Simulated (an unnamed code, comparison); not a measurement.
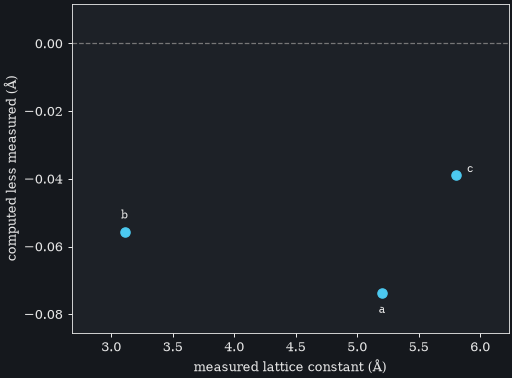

Method: density functional and related methods for the ideal system with static nuclei, beside a published experiment (unnamed code).

method PBE without spin polarisation; wave cutoff 420 eV; k mesh 8x12x6.

Caption: Comparison of calculated and measured values of the lattice constant for FeP (MnP-type orthorhombic), space group Pnma (No. 62). The deviations are plotted against the measured values.

The measurement: powder X-ray diffraction; powder.

The mean deviation, computed less measured, is −0.056 Å and the mean absolute deviation 0.056 Å; every computed value is too low. The largest miss is that of a: 5.129 computed against 5.203 Å measured. The values, computed (measured): a 5.129 (5.203); b 3.052 (3.108); c 5.763 (5.802).

Note: about the measurement of a: measurement temperature not stated; same axis in the same Pnma setting; measured at an unstated temperature, computed for static nuclei; about the measurement of b: measurement temperature not stated; same axis in the same Pnma setting; measured at an unstated temperature, computed for static nuclei; about the measurement of c: measurement temperature not stated; same axis in the same Pnma setting; measured at an unstated temperature, computed for static nuclei.

Notes kept with the whole set of runs made for this paper; some concern runs or levels that aren't shown here:
- the PBE run may lie on a higher electronic state than the lowest, so its differences and fits are less sure
- the r2SCAN run may lie on a higher electronic state than the lowest, so its differences and fits are less sure
- the PBE (300 eV and coarse mesh) run may lie on a higher electronic state than the lowest, so its differences and fits are less sure
- Runs in an order other than the parallel one start from the cell relaxed with parallel moments.
- Several PBE (300 eV and coarse mesh) runs start on purpose from the saved state of the run before and warn of a different spin seed; their moments stay within 0.005 μB of the ground state's.
- Several PBE runs start on purpose from the saved state of the run before and warn of a different spin seed; their moments stay within 0.005 μB of the ground state's.
- Several r2SCAN runs start on purpose from the saved state of the run before and warn of a different spin seed; their moments stay within 0.005 μB of the ground state's.
- The PBE (300 eV and coarse mesh) energy-volume fit is poor and is not used.

Time and hardware: 4 of the runs behind this (unnamed code; inputs of 8 atoms) needed 2.3 to 12 min of wall time each, on 2 to 4 threads of various Arm Neoverse and Intel Xeon processors. Of these: PBE cell relaxation, 2.3 min on 4 threads; r2SCAN cell relaxation, 12 min on 4 threads. Launch command of the longest: `dft run input.yaml --threads 4 --pin off --max-ram 10240MiB --backend cpu --events-out ev --progress --plain --runs-dir out`. The times give a sense of scale, and aren't a controlled comparison. The hosts were shared, so the times are rough. The unnamed code was a development build.
